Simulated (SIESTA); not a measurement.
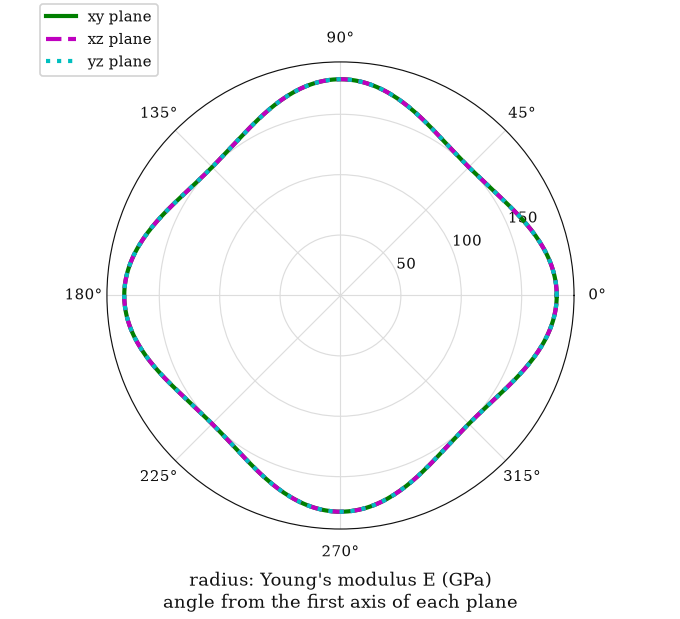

The plot gives the computed Young's modulus as a function of direction in the xy, xz and yz planes.

Calculation (SIESTA 5.4.2): DFT in numerical atomic orbitals with pseudopotentials, no spin polarisation; elastic constants in Voigt order on the axes of the given cell. Level: PBEsol.

For which of these solids was it computed?
A. TaS₂, P-3m1 (No. 164), 18.2 Å³/atom
B. CdO, Fm-3m (No. 225), 13.0 Å³/atom
C. InAs, F-43m (No. 216), 28.3 Å³/atom

Answer. B, CdO: E along x, y, z: 179, 179, 179 GPa. The others give: TaS₂, E along x, y, z: 150, 149, 68.1 GPa; InAs, E along x, y, z: 42.6, 42.6, 42.6 GPa.

For CdO, limits of the calculation: mulliken charges of long orbitals.

For InAs, limits of the calculation: mulliken charges of long orbitals.

For TaS₂, limits of the calculation: mulliken charges of long orbitals; short basis over semicore shells.

Timing: 3 timed runs behind this (PBEsol elastic-constant; inputs of 2 to 3 atoms) needed 4.8 to 27 min of wall time each, on one thread of various Arm Neoverse and Intel Xeon processors. The hosts were shared, so the times are rough.
